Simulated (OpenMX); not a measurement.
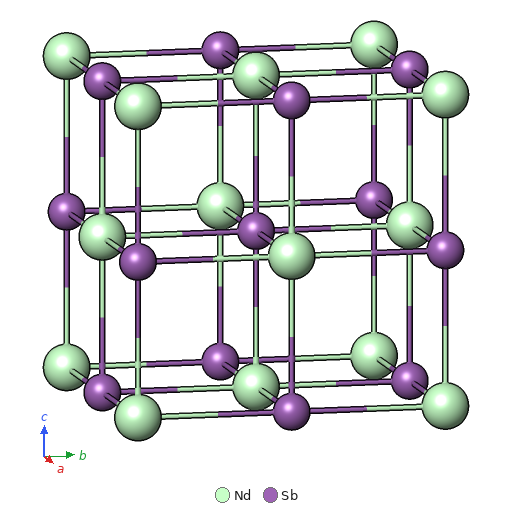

System: NdSb, space group Fm-3m (No. 225). The picture shows the conventional cell.

Structure:
```xyz
2
Lattice="0.0000 3.1690 3.1690 3.1690 0.0000 3.1690 3.1690 3.1690 0.0000" Properties=species:S:1:pos:R:3 pbc="T T T"
Nd    0.0000    0.0000    0.0000
Sb    3.1690    3.1690    3.1690
```

Computed with OpenMX 3.8.5: DFT in numerical atomic orbitals with pseudopotentials, collinear spins; energies at scaled volumes of the given cell, shape and fractions fixed, counted from the fit's minimum, third-order Birch-Murnaghan fit. Level: LDA, collinear spin.

```json
{"setting": "k mesh", "value": "7×7×7"}
{"setting": "occupations", "value": "Fermi–Dirac"}
{"setting": "smearing width", "value": "0.05 eV"}
{"setting": "potentials", "value": "OpenMX 2013 LDA set"}
{"setting": "program settings", "value": "basis standard, basis files Nd Nd8.0-s3p2d2f1, basis files Sb Sb7.0-s3p2d2, grid cutoff 6802.85 eV, grid points 49-49-49"}
```

What does the calculation give for the energy against volume? The volume takes the values 29.92, 30.55, 31.19, 31.82, 32.46, 33.10, 33.73 Å³/atom.

A third-order Birch–Murnaghan fit gives V0 = 30.53 Å³/atom, B0 = 55.1 GPa and B′ = 4.0. The energy is 2.22 meV/atom at volume 29.92 Å³/atom and 48.93 meV/atom at 33.73 Å³/atom; the lowest computed point is at volume 30.55 Å³/atom (−0.03 meV/atom), and no other minimum shows.

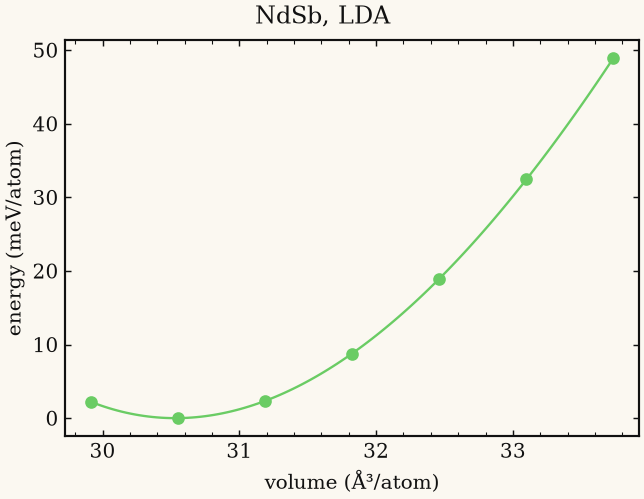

Caveats: few d functions beyond semicore; may lie on a higher state.

Time and hardware: 7 of the runs behind this (LDA single point; inputs of 2 atoms) took 7.9 to 8.6 min of wall time each (median 8.3 min), on one thread of Intel Xeon Platinum 8488C (Sapphire Rapids). Launch command: `openmx NdSb.dat -nt 1 > NdSb.std`. The hosts were shared with other jobs, which can slow a run.
